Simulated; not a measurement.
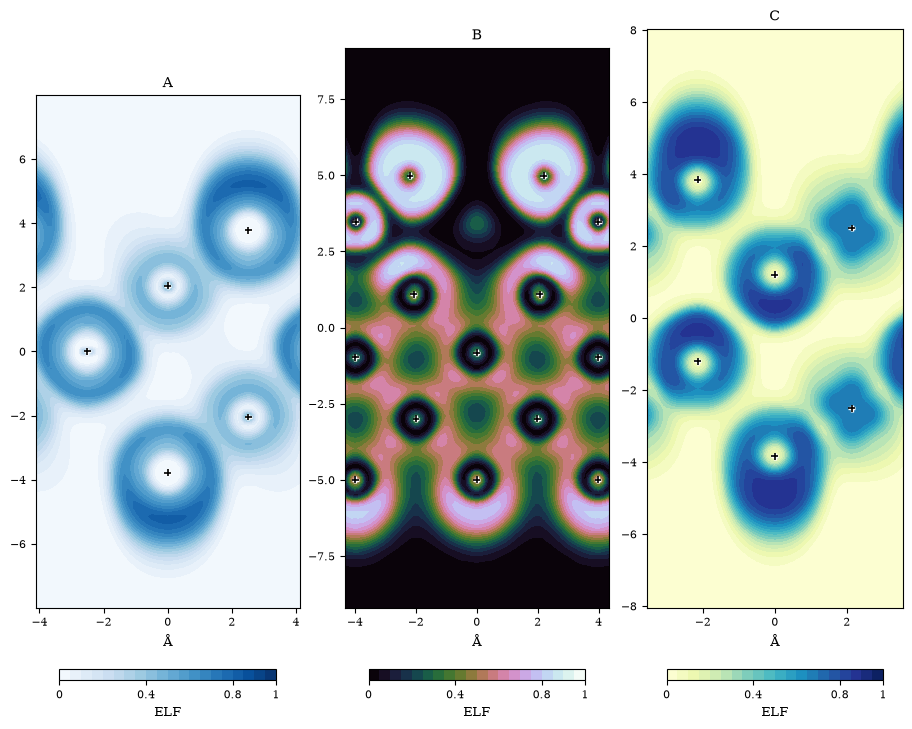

The electron localisation function of 3 systems, each on a plane through atoms (crosses mark nuclei in the plane).

These are results of DFT PBE+D3(BJ), scalar-relativistic, plane waves, PAW, not measurements.

System 1: ZrAl₁₆Cl₃ (slab), the (110) plane of the calculation cell, a cut from vacuum to vacuum. Relaxed with some atoms or directions held in place (force components of up to 0.3 eV/Å remain); computed without spin polarisation.

System 2: Bi₂Te₃ (slab), the (110) plane of the calculation cell, a cut from vacuum to vacuum. 

```
CELL_PARAMETERS angstrom
4.34974 0.00000 0.00000
-2.17487 3.76698 0.00000
0.00000 0.00000 41.03016
ATOMIC_POSITIONS crystal
Te 0.00000 0.00000 0.40770
Bi 0.33333 0.66667 0.45019
Te 0.66667 0.33333 0.50000
Bi 0.00000 0.00000 0.54981
Te 0.33333 0.66667 0.59230
```

System 3: PtSe₂ (slab), the (110) plane of the calculation cell, a cut from vacuum to vacuum. 

Question: Which map belongs to which system?

Answer: Panel A is system 2, Bi₂Te₃: the plane holds Te and Bi. Bi–Te (3.06 Å): the ELF peaks at about 0.65 in the valence shell of Te, 1.3 Å from its nucleus, and drops to about 0.35 between the two atoms. Panel B is system 1, ZrAl₁₆Cl₃: the plane holds Al, Zr and Cl. Zr–Cl (2.34 Å): the ELF peaks at about 0.85 in the valence shell of Cl, 0.7 Å from its nucleus, and is about 0.35 at the midpoint. Panel C is system 3, PtSe₂: the plane holds Se and Pt. Pt–Se (2.52 Å): the ELF is about 0.50 at the midpoint.

Wall time of the runs: PBE+D3(BJ) single point (5 atoms), 27 s on 4 threads; PBE+D3(BJ) relaxation (2 runs, 6 to 20 atoms), 10 to 11 min each on 2 to 4 threads. They ran on Arm Neoverse N1 or Arm Neoverse V1. Launch command of the longest: `dft run input.yaml --threads 4 --pin off --max-ram 10240MiB --backend cpu --events-out ev --progress --plain --runs-dir out`. This isn't a like-for-like benchmark. The hosts were shared, and the program was a development build.
